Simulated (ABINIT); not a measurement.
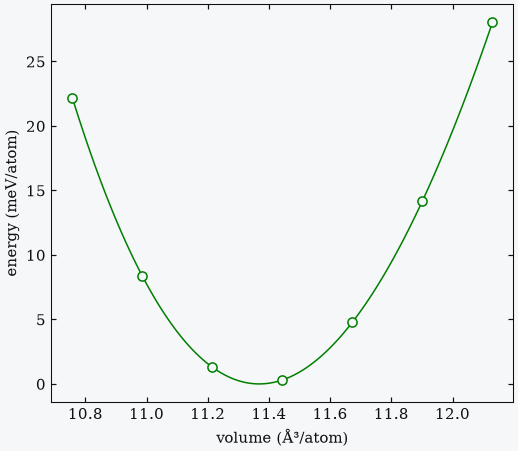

The plot gives the computed energy against volume.

Calculation (ABINIT 10.8.3): plane-wave DFT, no spin polarisation; energies at scaled volumes of the given cell, shape and fractions fixed, counted from the fit's minimum, third-order Birch-Murnaghan fit. Level: r2SCAN.

Question: For which of these solids was it computed?
A. HfO₂, Fm-3m (No. 225)
B. GaN, F-43m (No. 216)
C. LiCl, Fm-3m (No. 225)
D. In, Im-3m (No. 229)

Answer: B, GaN: energy from 0.31 meV/atom to 28.04 meV/atom, V0 11.37 Å³/atom, B0 197 GPa. The others give: In, energy from 0.02 meV/atom to 12.26 meV/atom, V0 26.62 Å³/atom, B0 39 GPa; HfO₂, energy from 0 meV/atom to 120 meV/atom, V0 10.5 Å³/atom, B0 285 GPa; LiCl, energy from 0.17 meV/atom to 8.08 meV/atom, V0 16.7 Å³/atom, B0 34.8 GPa.

For GaN, limits of the calculation: paw spheres overlap; pressures at fixed basis lie under the slope of the energies.

For HfO₂, limits of the calculation: coarse k mesh; the fit and the printed pressures may not fully agree, or the minimum may lie near the end of the range; meta gga on norm conserving file of another functional; pressures at fixed basis lie under the slope of the energies.

For In, limits of the calculation: pressures at fixed basis lie under the slope of the energies.

For LiCl, limits of the calculation: pressures at fixed basis lie under the slope of the energies.

Cost: 4 timed runs behind this (r2SCAN equation of state) took 3.5 to 7.5 min of wall time each, on 1 to 4 threads or MPI ranks of various Arm Neoverse and Intel Xeon processors. Launch command of the longest: `mpirun --bind-to none -np 4 abinit run.abi > log 2>&1`. The hosts were shared with other jobs, which can slow a run.
